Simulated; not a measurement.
# MnTe: substituted relatives, part 3 of 4

Aim: put other elements on the sites of MnTe (Te → O), relax each crystal within the symmetry of the start, and see how size, gap and stability follow.

DFT PBEsol, scalar-relativistic, plane waves, PAW.

### Step 5. A first look at the start (MnO)

The input, input.yaml:

```yaml
crystal:
  lattice:
    - [0.0, 2.5575267969, 2.5575267969]
    - [2.5575267969, 0.0, 2.5575267969]
    - [2.5575267969, 2.5575267969, 0.0]
  atoms:
    - { symbol: Mn, position: [0.0, 0.0, 0.0], spin: 4.0 }
    - { symbol: O, position: [0.25, 0.25, 0.25] }
basis:
  ecutwfc: 420
kpoints:
  mp_grid: { grid: [6, 6, 6] }
hamiltonian:
  xc: pbesol
scf:
  occupations: { method: gaussian, width: 0.1 }
  lower_state_search: "off"
output:
  forces: true
  stress: true
  eigenvalues: true
  populations: true
magnetization:
  spin_polarized: true
```

Command:

```console
> dft run input.yaml --threads 1 --pin off --max-ram 1331MiB --backend cpu --events-out ev --progress --plain --runs-dir out
```

Output, cut to the lines that bear on the results:

```text
Warning: RAYON_NUM_THREADS=1 ignored (pool sized by the plan → 1); use --threads N
[...]
Pseudopotentials: kind: paw
Pseudopotential: Mn, paw, valence charge 15, recommended cutoff 420 eV (normal), Mn.paw
Pseudopotential: O, paw, valence charge 6, recommended cutoff 420 eV (normal), O.paw
Functional definition: PBEsol
[...]
Crystal: 2 atoms, lattice volume = 33.457 Å³
[...]
       -0.000000       0.000000     -17.886329
  P = ⅓ Tr σ = -17.8863 GPa (-178.863 kbar)
--- Band table (eV; the first three rows and the last of 32) ---
  k-point 0 ↑: bands = ["-74.2378", "-43.1027", "-43.1027", "-43.1027", "-11.0594", "2.2415", "2.2415", "2.2415", "4.5009", "4.5009", "5.6759", "6.8808", "6.8808", "6.8808", "17.7939", "17.7939", "17.7939"]
[...]
--- Löwdin populations: 2 sites ---
  site symbol       q [e]    m [muB]
     0     Mn     13.7860     4.7058
     1      O      7.0556     0.2338
  spilling = 0.007544 (of n_electrons = 21.000000)
```

Run time: 3.8 s. Hardware: 1 thread of an Arm CPU, shared host; peak memory 0.28 GiB.

By site:

| atom | moment in the atom's sphere (μB) | Löwdin electrons |
| --- | --- | --- |
| Mn1 | 4.16 | 13.79 |
| O2 | 0.16 | 7.06 |

The Löwdin counts miss 0.16 of the 21 electrons, which the atomic orbitals do not span, so they are no charges.

Read-out: pressure -17.9 GPa, largest force 0.00 eV/Å, gap on this mesh none (metal). Stress or forces are large, so a loose relaxation on a coarse mesh comes first.

### Step 6. Rough relaxation on the coarse mesh (MnO)

The input, input.yaml:

```yaml
crystal:
  lattice:
    - [0.0, 2.5575267969, 2.5575267969]
    - [2.5575267969, 0.0, 2.5575267969]
    - [2.5575267969, 2.5575267969, 0.0]
  atoms:
    - { symbol: Mn, position: [0.0, 0.0, 0.0], spin: 4.57 }
    - { symbol: O, position: [0.25, 0.25, 0.25], spin: 0.17 }
basis:
  ecutwfc: 420
kpoints:
  mp_grid: { grid: [6, 6, 6] }
hamiltonian:
  xc: pbesol
scf:
  occupations: { method: gaussian, width: 0.1 }
output:
  forces: true
  stress: true
  eigenvalues: true
  populations: true
magnetization:
  spin_polarized: true
relax:
  adjacent_minimum: "off"
  f_tol: 0.05
  max_steps: 60
  cell: { stress_tol: 0.5 }
```

Command:

```console
> dft run input.yaml --threads 1 --pin off --max-ram 1331MiB --backend cpu --events-out ev --progress --plain --runs-dir out
```

Output:

```text
Warning: RAYON_NUM_THREADS=1 ignored (pool sized by the plan → 1); use --threads N
[... 7 set-up lines as earlier in the session ...]
Crystal: 2 atoms, lattice volume = 33.457 Å³
Basis set: ecut = 420 eV, 645 PW (Γ), exchange–correlation on 50×50×50 points (8 copies of the dense FFT grid, shifted against one another)
Bands: 17, of which v1, the nominal top of the filled ones, is band 11 counted from 1 (10 counted from 0)
[... 1 set-up line as earlier in the session ...]
Space group: F-43m (ITA 216), of the structure as read, at distance tolerance 3.2e-5 Å
Magnetic group: BNS 216.74 (UNI 1576), of the structure as read, at distance tolerance 3.2e-5 Å
k-points: 16 of 216 (time reversal used)
[... 1 set-up line as earlier in the session ...]
Non-local potential: O, projectors of the file, l = 0: 2, l = 1: 2, l = 2: 1
[... 2 set-up lines as earlier in the session ...]
PAW frozen core: O, regenerated for the run's functional, and the local potential with it (the file was generated under x = pbe(κ = 0.804, μ = 0.2195149727645171), c = pbe(β = 0.06672455060314922))
[... 1 set-up line as earlier in the session ...]
PAW one-centre angular grid: O, 110 points (default); XC on 64 Gauss nodes
Initial density: superposition of atomic densities (chi_scale 0.1, normalization cell, long waves kept (reshape's long-wave potential 0.00 eV rms))
Starting moments: Σ|m| = 4.74 μB on 2 of 2 sites
[... 2 set-up lines as earlier in the session ...]
SCF iter   1: F=—  HF=-4429.841975 eV  |F-HF|=—  |Δ(HF+E_count)|=         —  Δρ=1.03e-1 (↑1.03e-1 ↓7.32e-2)  dr2=8.57e0  dr2_m=2.39e-1  M=4.903 μB ∫|m|=4.903 μB  β_m=0.30  ethr=3.10e-3  ⟨swp⟩=4.5  Hψ=2301  notcnv=0
Mixer restart at iter 1: flushing history
preconditioner: auto → Kerker (q_TF=auto, 2.525 Å⁻¹)  [metal: Δε(μ)=0.002 eV  Ē_g=10.532 eV  σ=0.100 eV  W_gap=0.01  n_scr=14 (ndim 8)  ℏωp=23.1 eV  f_vac=0.002  D(μ)=1.24/eV (n_scr^D=14)]
spin=Collinear: Kerker preconditioning applied to the charge; magnetization (m = ρ↑ − ρ↓) channel mixes plain (no charge-response kernel on spin).
SCF iter   2: F=—  HF=-4428.331270 eV  |F-HF|=—  |Δ(HF+E_count)|=    1.51e0  Δρ=4.80e-2 (↑4.80e-2 ↓3.17e-2)  dr2=1.98e0  dr2_m=8.72e-2  M=4.984 μB ∫|m|=4.984 μB  β_m=0.41  ethr=3.10e-3  ⟨swp⟩=3.1  Hψ=1381  notcnv=0  defer=52
preconditioner: auto → none  [insulator: Δε(μ)=0.155 eV  Ē_g=10.684 eV  σ=0.100 eV  W_gap=0.64  n_scr=14 (ndim 8)  ℏωp=23.1 eV  f_vac=0.002  D(μ)=0.27/eV (n_scr^D=0)  ε∞_Penn≈5.7]
SCF iter   3: F=—  HF=-4428.215308 eV  |F-HF|=—  |Δ(HF+E_count)|=   1.16e-1  Δρ=1.10e-2 (↑1.10e-2 ↓1.10e-2)  dr2=9.52e-2  dr2_m=3.35e-3  M=4.991 μB ∫|m|=4.991 μB  β_m=0.60  ethr=3.10e-3  ⟨swp⟩=3.3  Hψ=1161  notcnv=0  defer=52
SCF iter   4: F=—  HF=-4428.679900 eV  |F-HF|=—  |Δ(HF+E_count)|=         —  Δρ=9.20e-3 (↑2.75e-3 ↓9.20e-3)  dr2=4.06e-2  dr2_m=4.71e-3  M=4.991 μB ∫|m|=4.991 μB  β_m=0.60  ethr=4.53e-4  ⟨swp⟩=2.1  Hψ=1041  notcnv=0  defer=52
Mixer restart at iter 4: flushing history
SCF iter   5: F=—  HF=-4428.753331 eV  |F-HF|=—  |Δ(HF+E_count)|=   7.34e-2  Δρ=7.87e-3 (↑7.87e-3 ↓2.60e-3)  dr2=1.27e-2  dr2_m=6.01e-3  M=4.997 μB ∫|m|=4.997 μB  β_m=0.57  ethr=1.93e-4  ⟨swp⟩=2.2  Hψ=1037  notcnv=0  defer=52
SCF iter   6: F=—  HF=-4428.753295 eV  |F-HF|=—  |Δ(HF+E_count)|=   3.59e-5  Δρ=3.25e-3 (↑8.74e-4 ↓3.25e-3)  dr2=5.20e-3  dr2_m=6.85e-4  M=4.995 μB ∫|m|=4.995 μB  β_m=0.64  ethr=6.06e-5  ⟨swp⟩=2.5  Hψ=1161  notcnv=0  defer=51
SCF iter   7: F=—  HF=-4428.759404 eV  |F-HF|=—  |Δ(HF+E_count)|=   6.11e-3  Δρ=1.30e-3 (↑5.79e-4 ↓1.30e-3)  dr2=5.43e-4  dr2_m=1.51e-4  M=4.997 μB ∫|m|=4.997 μB  β_m=0.64  ethr=2.48e-5  ⟨swp⟩=2.1  Hψ=736  notcnv=0  defer=51
SCF iter   8: F=—  HF=-4428.760549 eV  |F-HF|=—  |Δ(HF+E_count)|=   1.14e-3  Δρ=3.93e-4 (↑2.08e-4 ↓3.93e-4)  dr2=4.79e-5  dr2_m=2.28e-5  M=4.999 μB ∫|m|=4.999 μB  β_m=0.60  ethr=2.58e-6  ⟨swp⟩=2.4  Hψ=788  notcnv=0  defer=51
SCF iter   9: F=—  HF=-4428.760692 eV  |F-HF|=—  |Δ(HF+E_count)|=   1.43e-4  Δρ=8.14e-5 (↑8.14e-5 ↓5.42e-5)  dr2=6.08e-7  dr2_m=1.29e-6  M=4.999 μB ∫|m|=4.999 μB  β_m=0.80  ethr=2.28e-7  ⟨swp⟩=2.0  Hψ=754  notcnv=0  defer=51
SCF iter  10: F=—  HF=-4428.760694 eV  |F-HF|=—  |Δ(HF+E_count)|=   1.62e-6  Δρ=3.74e-5 (↑1.67e-5 ↓3.74e-5)  dr2=7.19e-7  dr2_m=9.01e-8  M=4.999 μB ∫|m|=4.999 μB  β_m=0.90  ethr=2.90e-9  ⟨swp⟩=2.0  Hψ=738  notcnv=0  defer=51
SCF iter  11: F=—  HF=-4428.760694 eV  |F-HF|=—  |Δ(HF+E_count)|=   1.80e-7  Δρ=8.53e-6 (↑4.95e-6 ↓8.53e-6)  dr2=5.62e-8  dr2_m=2.23e-9  M=4.999 μB ∫|m|=4.999 μB  β_m=0.95  ethr=2.90e-9  ⟨swp⟩=2.2  Hψ=730  notcnv=0  defer=51
SCF iter  12: F=-4428.760694 eV  HF=-4428.760694 eV  |F-HF|=2.71e-10  |Δ(HF+E_count)|=   5.70e-9  Δρ=5.36e-7 (↑5.36e-7 ↓4.70e-7)  dr2=2.81e-10  dr2_m=2.90e-12  M=4.999 μB ∫|m|=4.999 μB  ethr=2.67e-10  ⟨swp⟩=4.8  Hψ=2226  notcnv=0
SCF 1 converged in 12 iterations: F = -4428.760694 eV  dr2 = 2.81e-10
relax step   1: F+E_penalty+E_count = -4428.76069427 eV  Δ(F+E_penalty+E_count) = +0.000e0 eV  max|allowed force component| = 6.946e-17 eV/Å  Δτ_max = 0.0000 Å  P = -17.886 GPa  Ω = 33.457 Å³  (12 SCF iters, dr2 threshold 1.00e-7 eV, accepted)
[... 16 lines left out ...]
relax step   2: F+E_penalty+E_count = -4429.17577395 eV  Δ(F+E_penalty+E_count) = -4.151e-1 eV  max|allowed force component| = 4.568e-17 eV/Å  Δτ_max = 0.0000 Å  P = -8.336 GPa  Ω = 28.799 Å³  energy of the carried Pulay correction = +1.310e-2 eV  (8 SCF iters, dr2 threshold 2.00e-7 eV, accepted)
[... 14 lines left out ...]
relax step   3: F+E_penalty+E_count = -4429.24643693 eV  Δ(F+E_penalty+E_count) = -7.066e-2 eV  max|allowed force component| = 1.272e-17 eV/Å  Δτ_max = 0.0000 Å  P = +1.267 GPa  Ω = 25.689 Å³  energy of the carried Pulay correction = +2.300e-2 eV  (9 SCF iters, dr2 threshold 2.00e-7 eV, accepted)
[... 12 lines left out ...]
relax step   4: F+E_penalty+E_count = -4429.24715096 eV  Δ(F+E_penalty+E_count) = -7.140e-4 eV  max|allowed force component| = 1.272e-17 eV/Å  Δτ_max = 0.0000 Å  P = +0.417 GPa  Ω = 26.060 Å³  energy of the carried Pulay correction = +2.177e-2 eV  (8 SCF iters, dr2 threshold 2.00e-7 eV, accepted)
[... 14 lines left out ...]
relax step   5: F+E_penalty+E_count = -4429.23960436 eV  Δ(F+E_penalty+E_count) = +7.547e-3 eV  max|allowed force component| = 1.966e-17 eV/Å  Δτ_max = 0.0000 Å  P = -0.079 GPa  Ω = 26.060 Å³  stress off target by 7.88e-2 GPa  SCF on the basis re-selected at this cell (its energy is not comparable with the rows above)  (9 SCF iters)
basis re-selected at this cell: Δ(F+E_penalty+E_count) = +7.547e-3 eV, ΔP = -0.495 GPa vs the last step (what re-selecting the basis moved, of the pressure what is left beyond the Pulay correction that the steps carried, after the strain that the cell walked since its last selection, with what the two solves' SCF thresholds leave and, on support functions, any second-order correction that the steps lacked; it is no measure of the basis error at this ecutwfc). The dense FFT grid was sized anew with the basis: this SCF ran on 24×24×24 points, the steps before it on 25×25×25, so part of this shift can come from that change (see relax.cell in the input reference). This SCF's stress stands 7.88e-2 GPa from its target on what of the cell is left free (relax.cell.stress_tol is 5.00e-1 GPa) and its largest allowed force component is 1.97e-17 eV/Å (relax.f_tol is 5.00e-2 eV/Å): within both
SCF converged after 9 iterations
Magnetization: 4.8319 μB (12.9159 up, 8.0841 down)
Absolute magnetization: 4.8319 μB (∫|ρ↑−ρ↓|, with the PAW one-centre terms)
Spin contamination: 0.0116 ħ² per cell (⟨S²⟩ above its minimum at these occupations)
Per-site moments (μB) at R_I (Å): [(3.821643701797977, 0.8406298777019446), (0.2065905344987935, 0.8406298777019446)]
Free energy (F): -4429.239604 eV
Harris-Foulkes:  -4429.239604 eV  (|F-HF|=3.46e-11)
Internal energy: -4429.234190 eV  (E = F + TS)
E sigma→0 (E₀):  -4429.236897 eV
Entropy (-TS):   -0.005414 eV (-2.707 meV/atom)
Fermi energy:    10.682264 eV
--- Per-component energies (eV) ---
  E_band       = -304.452061
  E_kinetic    = 472.932848
  E_local      = -2580.803001  (includes V_loc(G=0)·N_el)
  E_nonlocal   = 302.569652
  E_hartree    = 1038.476478
  E_xc         = -182.341044
  E_vxc        = -234.112888  (∫ρ·V_xc dr)
  E_paw        = -1428.785850  (= ΣΔE_a)
  E_vpaw       = -341.993922  (= ΣTr[D̂ρ^β])
  E_aug_tail   = 0.002391  (compensation charges beyond the density's cutoff)
  E_ewald      = -2051.490602
  E_core_change = 0.204938  (= ΣΔE_core)
  E_smearing   = -0.005414  (= −TS)
  E_closure    = 0.000000  (closes the sum)
  Σ components = -4429.239604   (vs F -4429.239604, Δ=0.00e0)
--- Forces (eV/Å), atoms counted from 1 ---
  atom   1  Mn     0.00000000    -0.00000000    -0.00000000
  atom   2  O      0.00000000    -0.00000000     0.00000000
  max |Σ_I F_I| component: 1.27e-16 eV/Å
--- Stress (GPa, compression-positive) ---
       -0.078770      -0.000000      -0.000000
       -0.000000      -0.078770       0.000000
       -0.000000       0.000000      -0.078770
  P = ⅓ Tr σ = -0.0788 GPa (-0.788 kbar)
--- Band table (eV; the first three rows and the last of 32) ---
  k-point 0 ↑: bands = ["-70.6894", "-39.5611", "-39.5611", "-39.5611", "-9.2912", "4.3388", "4.3388", "4.3388", "7.9411", "7.9411", "9.2147", "10.9031", "10.9031", "10.9031", "22.9165", "22.9165", "22.9165"]
  k-point 1 ↑: bands = ["-70.6886", "-39.5705", "-39.5625", "-39.5625", "-9.1646", "3.9516", "4.4344", "4.4344", "7.9064", "7.9064", "9.7364", "10.7482", "10.7482", "10.9415", "20.6536", "23.0480", "23.0480"]
  k-point 2 ↑: bands = ["-70.6871", "-39.5892", "-39.5653", "-39.5653", "-8.9091", "3.5598", "4.5989", "4.5989", "7.9815", "7.9815", "8.8698", "10.3223", "10.3223", "12.8908", "17.7421", "22.7275", "22.7275"]
  k-point 15 ↓: bands = ["-66.0307", "-35.0320", "-35.0137", "-35.0073", "-8.1927", "4.6063", "5.5539", "5.9155", "10.5885", "11.8201", "12.6043", "12.9576", "13.4540", "17.7970", "20.0986", "21.0717", "22.0017"]
--- Relaxed structure (4 steps of the walk, 4 accepted, 1 SCFs on fresh bases) ---
  F+E_penalty+E_count = -4429.23960436 eV   max|allowed force component| = 1.966e-17 eV/Å   (the final SCF, on the basis selected at the relaxed cell)
  cell:  # Å, volume = 26.0604 Å³
    - [6.82779852408009e-33, 2.353153387539685, 2.353153387539685]
    - [2.3531533875396846, -8.56022501526459e-33, 2.353153387539685]
    - [2.3531533875396846, 2.353153387539685, -5.401094354869325e-33]
  atoms:
    - { symbol: Mn, position: [-1.6755226695789542e-33, 1.8135807172596173e-33, 1.4621602322542935e-33] }
    - { symbol: O, position: [0.25, 0.25, 0.25] }
--- Löwdin populations: 2 sites ---
  site symbol       q [e]    m [muB]
     0     Mn     13.8342     4.4596
     1      O      7.0020     0.3094
  spilling = 0.007801 (of n_electrons = 21.000000)
```

Run time: 14 s. Hardware: 1 thread of an Arm CPU, shared host; peak memory 0.3 GiB.

The steps of the relaxation:

| step | energy from step 1 (eV/cell) | largest force component (eV/Å) | pressure (GPa) | volume (Å³) |
| --- | --- | --- | --- | --- |
| 1 | 0.0000 | 0.0000 | -17.89 | 33.46 |
| 2 | -0.4151 | 0.0000 | -8.34 | 28.80 |
| 3 | -0.4857 | 0.0000 | 1.27 | 25.69 |
| 4 | -0.4865 | 0.0000 | 0.42 | 26.06 |
| 5 | -0.4789 | 0.0000 | -0.08 | 26.06 |

Step 1 is the start. Step 5 repeats the geometry before it on a plane-wave basis chosen anew for that cell, so its energy need not be comparable with the rows above.

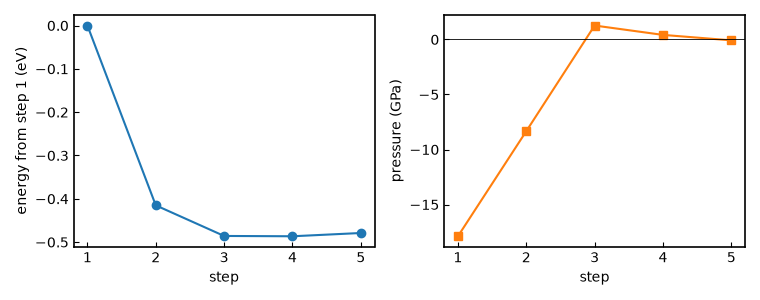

Energy and pressure along the relaxation.

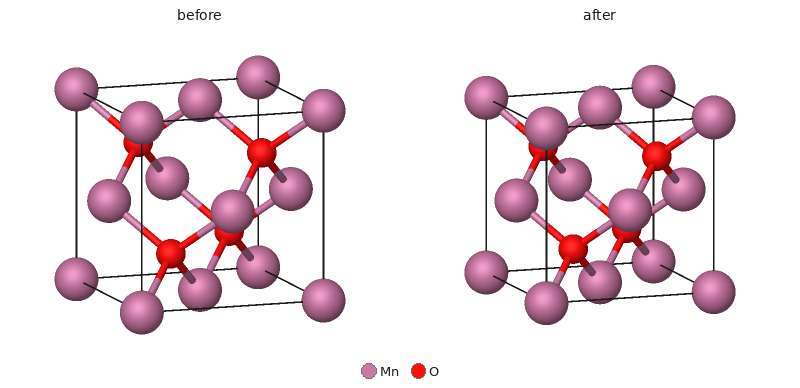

The structure before (left) and after (right) the relaxation, drawn at the same scale.

Lengths and angles in the start's conventional setting:

|  | before | after | change |
| --- | --- | --- | --- |
| a (Å) | 5.115 | 4.706 | -8.0 % |
| b (Å) | 5.115 | 4.706 | -8.0 % |
| c (Å) | 5.115 | 4.706 | -8.0 % |
| volume (Å³/atom) | 16.73 | 13.03 | -22.1 % |
| shortest distance (Å) | 2.215 | 2.038 | -8.0 % |
| space group (0.01 Å) | F-43m | F-43m | same |

The run keeps the 24 symmetry operations of the start, so it could not have lowered the symmetry.

Per atom:

| atom | moment in the atom's sphere (μB) | Löwdin electrons |
| --- | --- | --- |
| Mn1 | 3.82 | 13.83 |
| O2 | 0.21 | 7.00 |

The Löwdin counts miss 0.16 of the 21 electrons, which the atomic orbitals do not span, so they are no charges.

(Continued in part 4 of 4.)
